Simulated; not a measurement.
The input:

```yaml
crystal:
  lattice:
    - [2.34185, -1.7113, 0.0]
    - [2.34185, 1.7113, 0.0]
    - [-0.8500274268, 0.0, 5.0578693947]
  atoms:
    - { symbol: Cu, position: [0.5, 0.0, 0.5] }
    - { symbol: Cu, position: [0.0, 0.5, 0.0] }
    - { symbol: O, position: [0.4184, 0.5816, 0.75] }
    - { symbol: O, position: [0.5816, 0.4184, 0.25] }
hamiltonian:
  xc: revpbe
  pseudopotentials: { kind: paw }
kpoints:
  mp_grid: { grid: [10, 10, 5] }
  band_path:
    path:
      - [[0.0, 0.0, 0.0], [-0.5, -0.5, 0.0], [-0.5247847702, -0.5247847702, 0.3275098836], [-0.5, -0.5, 0.5], [-0.6335075857, -0.3664924143, 0.5]]
      - [[-0.3664924143, 0.3664924143, 0.5], [0.0, 0.0, 0.5], [-0.4752152298, -0.4752152298, 0.6724901164]]
      - [[-0.5, -0.5, 0.0], [-0.612731633, -0.387268367, 0.0]]
      - [[-0.387268367, 0.387268367, 0.0], [0.0, 0.0, 0.0], [-0.5, 0.0, 0.0]]
      - [[-0.5, 0.0, 0.5], [0.0, 0.0, 0.0]]
    npoints: 14
scf:
  occupations: { method: fermi_dirac, width: 0.05 }
  n_extra_bands: 10
output:
  forces: true
  stress: true
  eigenvalues: true
  fatbands: false
```

System: CuO, space group C2/c, 4 atoms in the primitive cell.

Method: revPBE, built-in PAW, no spin polarisation, no spin-orbit coupling, 10×10×5 k mesh, 420 eV cutoff, Fermi-Dirac smearing of 0.05 eV.

What will the band structure look like? The path is Γ–Y–F–L–I|I1–Z–F1|Y–X1|X–Γ–N|M–Γ.

A metal: 2 bands cross the Fermi level along this path. Bands cross the Fermi level on Γ–Y, F–L, I1–Z, Z–F1, X–Γ, Γ–N and M–Γ, and not on Y–F, L–I and Y–X1. At Γ the nearest levels lie 1.67 eV below and 0.20 eV above the Fermi level.

The run has no spin polarisation, though such a crystal can be magnetic. Semilocal functionals often make such compounds metallic where correlation or magnetic order opens a gap, which also shifts bond lengths. The PAW data sets were made with another functional. The cell is at 10 GPa in this functional. In reduced coordinates of the cell that was run, Y is (−0.5, −0.5, 0), F is (−0.525, −0.525, 0.328), L is (−0.5, −0.5, 0.5), I is (−0.634, −0.366, 0.5), I1 is (−0.366, 0.366, 0.5), Z is (0, 0, 0.5), F1 is (−0.475, −0.475, 0.672), X1 is (−0.613, −0.387, 0), X is (−0.387, 0.387, 0), N is (−0.5, 0, 0) and M is (−0.5, 0, 0.5).

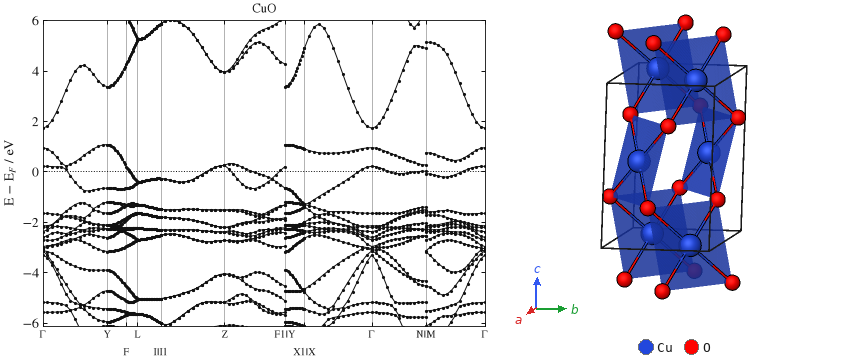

Band structure, beside the structure. Energies are counted from the Fermi level.

Run time: the revPBE band structure behind this (4 atoms in its input) took 18 s of wall time on 2 threads of Intel Xeon at 2.5 GHz (Skylake/Cascade Lake), with a peak memory of 0.45 GiB. Command: `dft run input.yaml --threads 2 --pin off --max-ram 5632MiB --backend cpu --events-out ev --progress --plain --runs-dir out`. The host was shared, and the program was a development build.
